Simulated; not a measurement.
Consider CuI.

Space group Pc. Spin-orbit coupling, left out here, splits and shifts the levels of such heavy elements, by tenths of an eV up to several eV. The cell comes from a database of computed structures, not from a measurement.

```
Cu I
1.0
    -4.25374    0.00000    0.00000
     0.00000    8.51186    0.00000
     4.24920    0.00000   -6.01583
Cu I
4 4
Cartesian
  1.9435 5.3318 -4.4097
  -0.1811 3.1800 -1.4018
  1.9942 1.0548 -4.3941
  -0.1304 7.4571 -1.3862
  4.0732 5.3185 -5.9131
  1.9486 3.1934 -2.9052
  4.1146 1.0662 -5.8998
  1.9900 7.4457 -2.8919
```

These are results of DFT PBEsol, scalar-relativistic, plane waves, PAW, not measurements.

Which states lie at the band edges, or at the Fermi level if it is a metal?

Answer. It is gapped, with a Kohn–Sham gap of 1.1 eV on the k-point mesh.
The top of the valence band: Cu 3d (55 %) and I 5p (45 %) by Löwdin projection on a minimal orbital set; in space Cu about 65 % and I about 35 %.
The bottom of the conduction band: Cu 4s (70 %), I 5s (20 %) and I 5p (10 %) by Löwdin projection on a minimal orbital set; in space I about 60 % and Cu about 40 %. The two measures disagree here: the projection uses a minimal set of atomic orbitals, while the spatial cells share out diffuse density by volume.

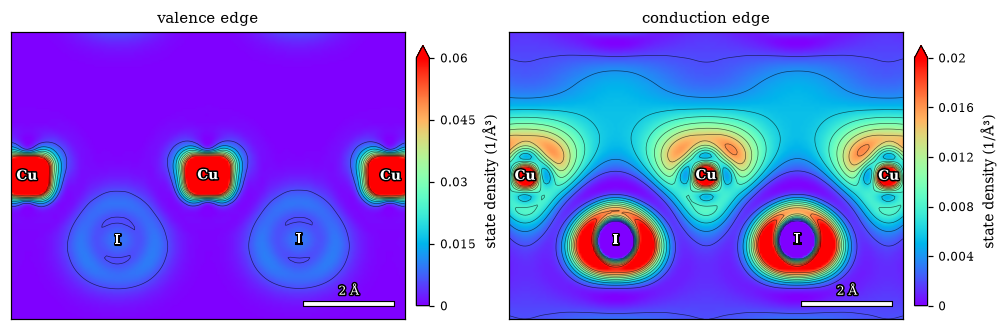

Computed densities of these states (windows −0.6 to 0.0 eV and +1.1 to +1.7 eV about the valence-band maximum) on the (101̄) plane of the conventional cell.

In a PAW calculation such maps are meaningful between the atoms, not at the nuclei.

Run times: of two timed runs behind this (inputs of 8 atoms), the shorter took 2.4 min of wall time and the longer 2.7 min, on 2 threads of Arm Neoverse N1. Launch command: `dft run input.yaml --threads 2 --pin off --max-ram 4096MiB --backend cpu --events-out ev --progress --plain --runs-dir out`. The hosts were shared, so the times are rough. The program was a development build.
